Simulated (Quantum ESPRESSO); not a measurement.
# K (P4/mmm) in Quantum ESPRESSO: reference runs

Aim: a first look at K with PBE, on the cell as given and on a disturbed one.

Everything below comes from runs of Quantum ESPRESSO 7.5. Logs are shortened: lines on timing, memory, paths and dates and some standing lists are left out, and cuts for length are marked.

### 1 The structure

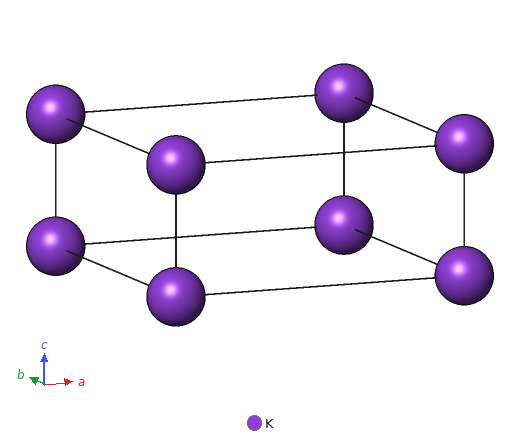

The structure, seen slightly off an axis (potassium purple).

This isn't the form of K at room conditions, which is bcc.

### 2 Single point, PBE

pw.in

```
&CONTROL
  calculation = 'scf'
  prefix = 'pwscf'
  outdir = './tmp'
  pseudo_dir = './pseudo'
  tprnfor = .true.
  tstress = .true.
  disk_io = 'low'
/
&SYSTEM
  ibrav = 0
  nat = 1
  ntyp = 1
  ecutwfc = 60
  ecutrho = 480
  nbnd = 10
  occupations = 'smearing'
  smearing = 'fd'
  degauss = 0.00367493
/
&ELECTRONS
  conv_thr = 2d-10
  electron_maxstep = 120
  mixing_beta = 0.5
/
ATOMIC_SPECIES
K     39.0983 K.pbe-spn-kjpaw_psl.1.0.0.UPF
CELL_PARAMETERS angstrom
  10.0796055900    0.0000000000    0.0000000000
   0.0000000000   10.0796055900    0.0000000000
   0.0000000000    0.0000000000    4.3245983300
ATOMIC_POSITIONS crystal
K      0.0000000000    0.0000000000    0.0000000000
K_POINTS automatic
3 3 6 0 0 0
```

pp_density.in

```
&INPUTPP
  prefix = 'pwscf'
  outdir = './tmp'
  filplot = 'density.dat'
  plot_num = 0
/
&PLOT
  nfile = 1
  filepp(1) = 'density.dat'
  iflag = 3
  output_format = 6
  fileout = 'density.cube'
/
```

pp_potential.in

```
&INPUTPP
  prefix = 'pwscf'
  outdir = './tmp'
  filplot = 'potential.dat'
  plot_num = 11
/
&PLOT
  nfile = 1
  filepp(1) = 'potential.dat'
  iflag = 3
  output_format = 6
  fileout = 'potential.cube'
/
```

Potentials or basis: SSSP 1.3 efficiency PBE.

Run with:

```
> OMP_NUM_THREADS=1 pw.x -in pw.in > pw.out
> OMP_NUM_THREADS=1 pp.x -in pp_density.in > pp_density.out
> OMP_NUM_THREADS=1 pp.x -in pp_potential.in > pp_potential.out
```

pw.out:

```text
This program is part of the open-source Quantum ESPRESSO suite
     for quantum simulation of materials; please cite
         "P. Giannozzi et al., J. Phys.:Condens. Matter 21 395502 (2009);
         "P. Giannozzi et al., J. Phys.:Condens. Matter 29 465901 (2017);
         "P. Giannozzi et al., J. Chem. Phys. 152 154105 (2020);
     in publications or presentations arising from this work. More details at

     file K.pbe-spn-kjpaw_psl.1.0.0.UPF: wavefunction(s)  3S renormalized
     Message from routine setup:
     using ibrav=0 with symmetry is DISCOURAGED, use correct ibrav instead

     G-vector sticks info
     --------------------
     sticks:   dense  smooth     PW     G-vecs:    dense   smooth      PW
     Sum       13865    6917   1925               526689   186085   27225

     Using Slab Decomposition

     bravais-lattice index     =            0
     lattice parameter (alat)  =      19.0477  a.u.
     unit-cell volume          =    2965.0325 (a.u.)^3
     number of atoms/cell      =            1
     number of atomic types    =            1
     number of electrons       =         9.00
     number of Kohn-Sham states=           10
     kinetic-energy cutoff     =      60.0000  Ry
     charge density cutoff     =     480.0000  Ry
     scf convergence threshold =      2.0E-10
     mixing beta               =       0.5000
     number of iterations used =            8  plain     mixing
     Exchange-correlation= SLA  PW   PBX  PBC
                           (   1   4   3   4   0   0   0)

     celldm(1)=  19.047694  celldm(2)=   0.000000  celldm(3)=   0.000000
     celldm(4)=   0.000000  celldm(5)=   0.000000  celldm(6)=   0.000000

     crystal axes: (cart. coord. in units of alat)
               a(1) = (   1.000000   0.000000   0.000000 )
               a(2) = (   0.000000   1.000000   0.000000 )
               a(3) = (   0.000000   0.000000   0.429044 )

     reciprocal axes: (cart. coord. in units 2 pi/alat)
               b(1) = (  1.000000  0.000000  0.000000 )
               b(2) = (  0.000000  1.000000  0.000000 )
               b(3) = (  0.000000  0.000000  2.330761 )

     PseudoPot. # 1 for K  read from file:
     K.pbe-spn-kjpaw_psl.1.0.0.UPF
     Pseudo is Projector augmented-wave + core cor, Zval =  9.0
     Generated using "atomic" code by A. Dal Corso  v.5.1
     Shape of augmentation charge: PSQ
     Using radial grid of 1165 points,  6 beta functions with:
                l(1) =   0
                l(2) =   0
                l(3) =   1
                l(4) =   1
                l(5) =   2
                l(6) =   2
     Q(r) pseudized with 0 coefficients

     atomic species   valence    mass     pseudopotential
     K                 9.00    39.09830     K ( 1.00)

     16 Sym. Ops., with inversion, found

   Cartesian axes

     site n.     atom                  positions (alat units)
         1        K      tau(   1) = (   0.0000000   0.0000000   0.0000000  )

     number of k points=    12  Fermi-Dirac smearing, width (Ry)=  0.0037
                       cart. coord. in units 2pi/alat
        k(    1) = (   0.0000000   0.0000000   0.0000000), wk =   0.0370370
        k(    2) = (   0.0000000   0.0000000   0.3884602), wk =   0.0740741
        k(    3) = (   0.0000000   0.0000000   0.7769204), wk =   0.0740741
        k(    4) = (   0.0000000   0.0000000  -1.1653806), wk =   0.0370370
        k(    5) = (   0.0000000   0.3333333   0.0000000), wk =   0.1481481
        k(    6) = (   0.0000000   0.3333333   0.3884602), wk =   0.2962963
        k(    7) = (   0.0000000   0.3333333   0.7769204), wk =   0.2962963
        k(    8) = (   0.0000000   0.3333333  -1.1653806), wk =   0.1481481
        k(    9) = (   0.3333333   0.3333333   0.0000000), wk =   0.1481481
        k(   10) = (   0.3333333   0.3333333   0.3884602), wk =   0.2962963
        k(   11) = (   0.3333333   0.3333333   0.7769204), wk =   0.2962963
        k(   12) = (   0.3333333   0.3333333  -1.1653806), wk =   0.1481481

     Dense  grid:   526689 G-vectors     FFT dimensions: ( 135, 135,  60)

     Smooth grid:   186085 G-vectors     FFT dimensions: (  96,  96,  45)

     Initial potential from superposition of free atoms

     starting charge       8.9812, renormalised to       9.0000

     negative rho (up, down):  1.335E-04 0.000E+00
     Starting wfcs are    8 randomized atomic wfcs +    2 random wfcs

     Self-consistent Calculation

     iteration #  1     ecut=    60.00 Ry     beta= 0.50
     Davidson diagonalization with overlap
     ethr =  1.00E-02,  avg # of iterations =  8.5

     Threshold (ethr) on eigenvalues was too large:
     Diagonalizing with lowered threshold

     Davidson diagonalization with overlap
     c_bands:  1 eigenvalues not converged
     ethr =  2.28E-05,  avg # of iterations = 11.1

     negative rho (up, down):  1.045E-07 0.000E+00

     total energy              =    -112.97655939 Ry
     estimated scf accuracy    <       0.00235507 Ry

     iteration #  2     ecut=    60.00 Ry     beta= 0.50
     Davidson diagonalization with overlap
     ethr =  2.62E-05,  avg # of iterations =  1.2

     total energy              =    -112.97674608 Ry
     estimated scf accuracy    <       0.00055575 Ry

     iteration #  3     ecut=    60.00 Ry     beta= 0.50
     Davidson diagonalization with overlap
     ethr =  6.18E-06,  avg # of iterations =  4.9

     total energy              =    -112.97678988 Ry
     estimated scf accuracy    <       0.00001140 Ry

     iteration #  4     ecut=    60.00 Ry     beta= 0.50
     Davidson diagonalization with overlap
     ethr =  1.27E-07,  avg # of iterations =  3.2

     total energy              =    -112.97679307 Ry
     estimated scf accuracy    <       0.00000059 Ry

     iteration #  5     ecut=    60.00 Ry     beta= 0.50
     Davidson diagonalization with overlap
     ethr =  6.58E-09,  avg # of iterations =  2.4

     total energy              =    -112.97679296 Ry
     estimated scf accuracy    <       0.00000001 Ry

     iteration #  6     ecut=    60.00 Ry     beta= 0.50
     Davidson diagonalization with overlap
     ethr =  1.12E-10,  avg # of iterations =  2.9

     total energy              =    -112.97679276 Ry
     estimated scf accuracy    <          2.0E-09 Ry

     iteration #  7     ecut=    60.00 Ry     beta= 0.50
     Davidson diagonalization with overlap
     ethr =  2.22E-11,  avg # of iterations =  2.8

     End of self-consistent calculation

          k = 0.0000 0.0000 0.0000 ( 23217 PWs)   bands (ev):

   -34.2336 -17.7253 -17.7253 -17.6460  -2.2818  -0.2555  -0.2555   0.2032
     0.4642   1.0865

          k = 0.0000 0.0000 0.3885 ( 23300 PWs)   bands (ev):

   -34.2327 -17.7233 -17.7233 -17.6659  -2.0168  -0.0913  -0.0913   0.4468
     0.6779   1.2823

          k = 0.0000 0.0000 0.7769 ( 23272 PWs)   bands (ev):

   -34.2307 -17.7192 -17.7192 -17.7052  -1.2656   0.3545   0.3546   0.9453
     1.3042   1.5306

          k = 0.0000 0.0000-1.1654 ( 23244 PWs)   bands (ev):

   -34.2298 -17.7247 -17.7172 -17.7172  -0.2665   0.0192   0.7403   0.7405
     1.7900   1.7900

          k = 0.0000 0.3333 0.0000 ( 23251 PWs)   bands (ev):

   -34.2336 -17.7253 -17.7253 -17.6460  -2.2557  -0.5901  -0.2169   0.3971
     0.8590   0.9507

          k = 0.0000 0.3333 0.3885 ( 23271 PWs)   bands (ev):

   -34.2327 -17.7233 -17.7233 -17.6659  -1.9892  -0.4019  -0.0562   0.6272
     1.0639   1.1350

          k = 0.0000 0.3333 0.7769 ( 23288 PWs)   bands (ev):

   -34.2307 -17.7192 -17.7192 -17.7052  -1.2347   0.1272   0.3781   1.0395
     1.4666   1.6496

          k = 0.0000 0.3333-1.1654 ( 23312 PWs)   bands (ev):

   -34.2298 -17.7247 -17.7172 -17.7172  -0.2425   0.0632   0.6527   0.7487
     1.4383   1.8320

          k = 0.3333 0.3333 0.0000 ( 23251 PWs)   bands (ev):

   -34.2336 -17.7253 -17.7253 -17.6460  -2.2309  -0.5444  -0.5191   0.4695
     0.9572   1.0401

          k = 0.3333 0.3333 0.3885 ( 23250 PWs)   bands (ev):

   -34.2327 -17.7233 -17.7233 -17.6659  -1.9629  -0.3583  -0.3367   0.6815
     1.1509   1.2254

          k = 0.3333 0.3333 0.7769 ( 23298 PWs)   bands (ev):

   -34.2307 -17.7192 -17.7192 -17.7052  -1.2051   0.1612   0.1735   1.1319
     1.3017   1.6937

          k = 0.3333 0.3333-1.1654 ( 23304 PWs)   bands (ev):

   -34.2298 -17.7247 -17.7172 -17.7172  -0.2197   0.1061   0.6653   0.6677
     1.4933   1.5026

     the Fermi energy is    -1.6033 ev

!    total energy              =    -112.97679249 Ry
     total all-electron energy =     -1204.215504 Ry
     estimated scf accuracy    <          5.5E-11 Ry
     smearing contrib. (-TS)   =      -0.00002320 Ry
     internal energy E=F+TS    =    -112.97676929 Ry

     The total energy is F=E-TS. E is the sum of the following terms:
     one-electron contribution =     -69.53597101 Ry
     hartree contribution      =      34.59791653 Ry
     xc contribution           =     -11.11662899 Ry
     ewald contribution        =     -11.50268743 Ry
     one-center paw contrib.   =     -55.41939840 Ry

     convergence has been achieved in   7 iterations

     Forces acting on atoms (cartesian axes, Ry/au):

     atom    1 type  1   force =     0.00000000    0.00000000    0.00000000

     Total force =     0.000000     Total SCF correction =     0.000000

     Computing stress (Cartesian axis) and pressure

          total   stress  (Ry/bohr**3)                   (kbar)     P=       -0.25
  -0.00000035   0.00000000   0.00000000           -0.05        0.00        0.00
   0.00000000  -0.00000035   0.00000000            0.00       -0.05        0.00
   0.00000000   0.00000000  -0.00000433            0.00        0.00       -0.64

=------------------------------------------------------------------------------=
   JOB DONE.
=------------------------------------------------------------------------------=
```

Wall time 96 s (1 thread of Intel Xeon Platinum 8488C (Sapphire Rapids), shared host); peak memory 1.8 GiB.

Results:

| Property | Result |
| --- | --- |
| Free energy | -1537.1276 eV |
| Pressure | 0.0 GPa |
| Band gap on the k mesh | none (metal or under the smearing width) |

Levels at points of the mesh, in eV from the Fermi level:
```tsv
k point	band 2	band 3	band 4	band 5	band 6	band 7
(0.00, 0.00, 0.00)	-16.12	-16.12	-16.04	-0.68	1.35	1.35
(0.00, 0.00, -0.50)	-16.12	-16.11	-16.11	1.34	1.62	2.34
```

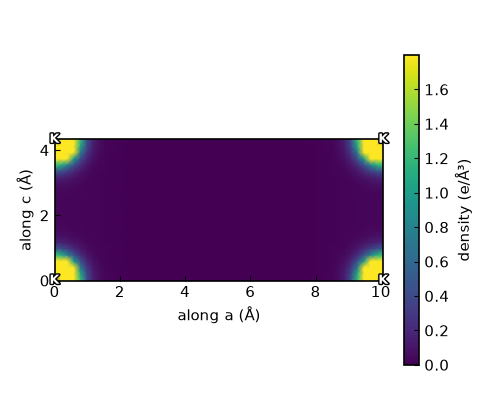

Electron density as the program wrote it (valence pseudo-density) in the ac plane at y = 0.000 (fractional), which holds K.

### 3 Single point, PBE (cell strained at random at fixed volume)

pw.in: that of step 2 with these lines changed.

```diff
@@ -7,3 +7,3 @@
   tstress = .true.
-  disk_io = 'low'
+  disk_io = 'nowf'
 /
@@ -28,7 +28,7 @@
 CELL_PARAMETERS angstrom
-  10.0796055900    0.0000000000    0.0000000000
-   0.0000000000   10.0796055900    0.0000000000
-   0.0000000000    0.0000000000    4.3245983300
+  10.2879550000    0.0361590000   -0.0363070000
+   0.0361590000    9.8271930000   -0.0701010000
+  -0.0155770000   -0.0300770000    4.3461710000
 ATOMIC_POSITIONS crystal
-K      0.0000000000    0.0000000000    0.0000000000
+K      0.0034990000    0.0002900000    0.0018150000
 K_POINTS automatic
```

Potentials or basis: SSSP 1.3 efficiency PBE.

Run with:

```
> OMP_NUM_THREADS=1 pw.x -in pw.in > pw.out
```

Wall time 2.4 min (1 thread of Intel Xeon Platinum 8488C (Sapphire Rapids), shared host); peak memory 1.9 GiB.

The run converged. Its results:

| Quantity | Value |
| --- | --- |
| Free energy | -1537.1267 eV |
| Pressure | 0.0 GPa |
| Band gap on the k mesh | none (metal or under the smearing width) |

Levels at points of the mesh, in eV from the Fermi level:
```csv
k point,band 2,band 3,band 4,band 5,band 6,band 7
"(0.00, 0.00, 0.00)",-16.12,-16.12,-16.05,-0.67,1.32,1.39
"(0.00, 0.00, -0.50)",-16.12,-16.12,-16.12,1.32,1.60,2.34
```
